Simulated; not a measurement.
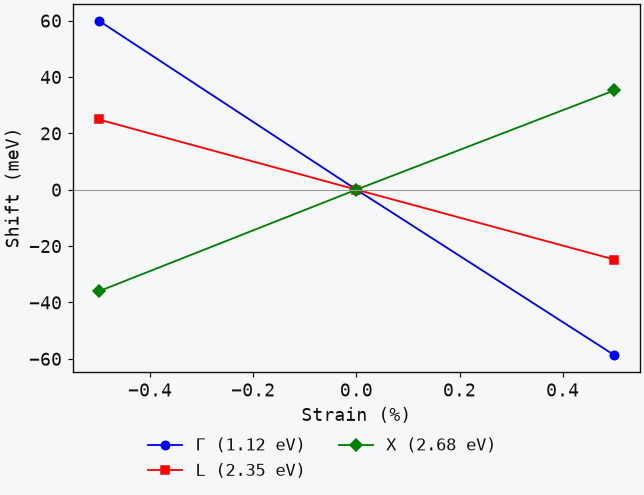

Shifts of the lowest conduction level at the points named, against the centre of the valence top at Γ (unstrained energies in the legend).

System: zincblende ZnSe, space group F-43m (No. 216), 2 atoms in the primitive cell, in a cell relaxed beforehand; cubic a = 5.633 Å. Here all lengths are changed by ±0.5 %, and the atoms are carried along without relaxing. Computed with an electronic-structure code: PBEsol, all-electron LAPW, spin-orbit coupling, no magnetisation, 8×8×8 k mesh, fixed occupations.

How fast does each conduction level move?

For each 1 % of strain: −119 meV at Γ, −50 meV at L and +71 meV at X. Over dlnV = 3 % that gives deformation potentials of −4.0 eV at Γ, −1.7 eV at L and +2.4 eV at X, against the valence top.

LDA, GGA and most meta-GGA functionals understate gaps.

Timing: 3 timed runs behind this (inputs of 2 atoms) took 1.7 min of wall time each, on one thread of Arm Neoverse V2. The hosts were shared with other jobs. The program was a development build.
